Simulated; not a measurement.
The calculation's input:

```
crystal:
  lattice:
    - [4.4276204, 0.0, 0.0]
    - [0.0, 4.4276204, 0.0]
    - [-2.2138102, -2.2138102, 4.95485049]
  atoms:
    - { symbol: Sr, position: [0.99907189, 0.99907189, 0.99814378] }
    - { symbol: Si, position: [0.3785386, 0.3785386, 0.7570772] }
    - { symbol: Si, position: [0.75582734, 0.25582734, 0.51165468] }
    - { symbol: Si, position: [0.25582734, 0.75582734, 0.51165468] }
    - { symbol: Au, position: [0.63323584, 0.63323584, 0.26647168] }
basis:
  ecutwfc: 500
  fft_grid_basis: typed
kpoints:
  mp_grid: { grid: [8, 8, 8] }
hamiltonian:
  xc: r2scan
scf:
  occupations: { method: gaussian, width: 0.05 }
  n_extra_bands: 6
output:
  forces: true
  stress: false
  eigenvalues: true
  bader: false
  write_density: false
  volumetric_format: npy
  band_densities:
    - { e_range: [-0.25, 0.25] }
    - { e_range: [-1.2, 0.0] }
    - { e_range: [0.0, 1.2] }
    - { e_range: [-12.56, -8.36] }
    - { e_range: [-8.36, -4.18] }
    - { e_range: [-18.36, -18.09] }
  dos:
    e_range: [-30, 8]
    de: 0.02
    method: { smearing: { sigma: 0.03, scheme: gaussian } }
    projected: { site_lists: { Au: [Au], Si: [Si], Sr: [Sr] } }
checkpoint:
  read: start.run
  write: ck
  compress: false
  write_wavefunctions: false
  write_every: 100000
```

Launched as:

```sh
dft run input.yaml --threads 2 --pin off --max-ram 4096MiB --backend cpu --events-out ev --progress --plain --runs-dir out
```

The picture shows the conventional cell (a = 4.43 Å, b = 4.43 Å, c = 9.91 Å, α = 90.00°, β = 90.00°, γ = 90.00°).

Space group I4mm. Spin-orbit coupling, left out here, splits and shifts the levels of such heavy elements, by tenths of an eV up to several eV. The cell comes from a database of computed structures, not from a measurement.

Level of theory: DFT r2SCAN, scalar-relativistic, plane waves, PAW.

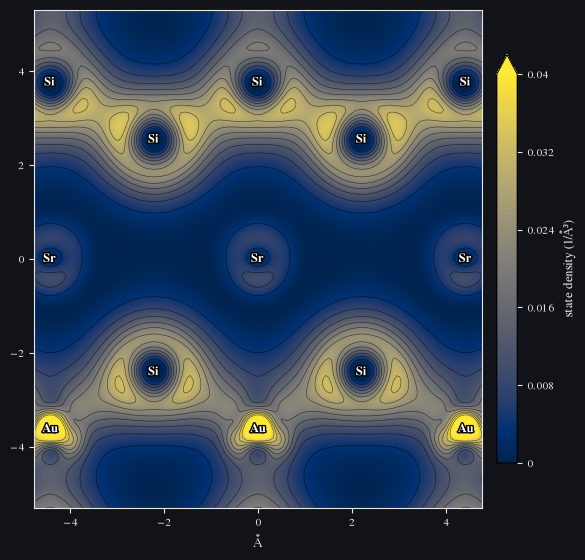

SrSi3Au. Density of the Kohn–Sham states from −12.6 to −8.4 eV about the Fermi level (the lower third of the occupied valence band), scaled to one electron a cell: a map on the (100) plane of the conventional cell.

In a PAW calculation such maps are meaningful between the atoms, not at the nuclei.

**Describe these states.**

Löwdin projections on the PAW files' atomic orbitals give Si 3s (55 %), Si 3p (25 %) and Au 5d (10 %). At the bottom of an sp band the diffuse p orbitals of such a set take a share of s-like charge between the atoms, so the p share there is overstated.
In space (atomic cells sized by Bader volumes) the density divides as Si about 75 %, Au about 20 % and Sr little.

Run time: 17 s on 2 threads of Arm Neoverse V1 (shared host), peak memory 0.61 GiB.
